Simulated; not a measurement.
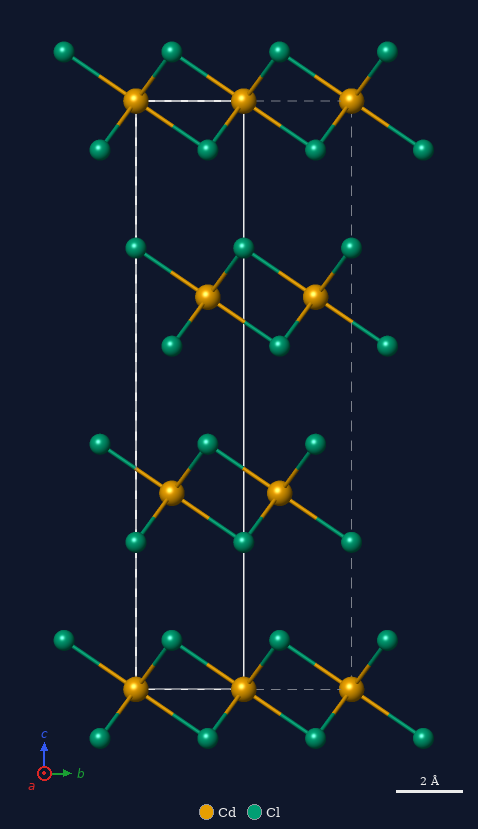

Crystal structure, ball-and-stick style, seen along the a axis. A block of 2×2×1 cells is shown, with one conventional unit cell in solid outline. A few atoms beyond the faces are included.

Edges and angles: a = 3.808 Å, b = 3.808 Å, c = 18.001 Å, α = 90.00°, β = 90.00°, γ = 120.00°.

Treated as bonds: Cd–Cl up to 3.20 Å (cut-off distances).

The composition is CdCl2.

**What kind of lattice is this?**

Rhombohedral (trigonal R) lattice; the crystal system is trigonal.

**What lies around Cl?**

Each Cl has three Cd in a trigonal pyramidal arrangement at about 2.7 Å.

**Is the bonded network molecular, chain-like, layered or three-dimensional?**

The bonds build CdCl2 layers parallel to (001).

The initial geometry was a structure as deposited in the Crystallography Open Database, with elements exchanged, so it need not be a known form of the compound. The cell was then strained or its atoms displaced on purpose. It went into a calculation with the program.

Run time: the PBE single point behind this (3 atoms in its input) took 6.8 s of wall time on one thread (processor not recorded). The program was a development build.
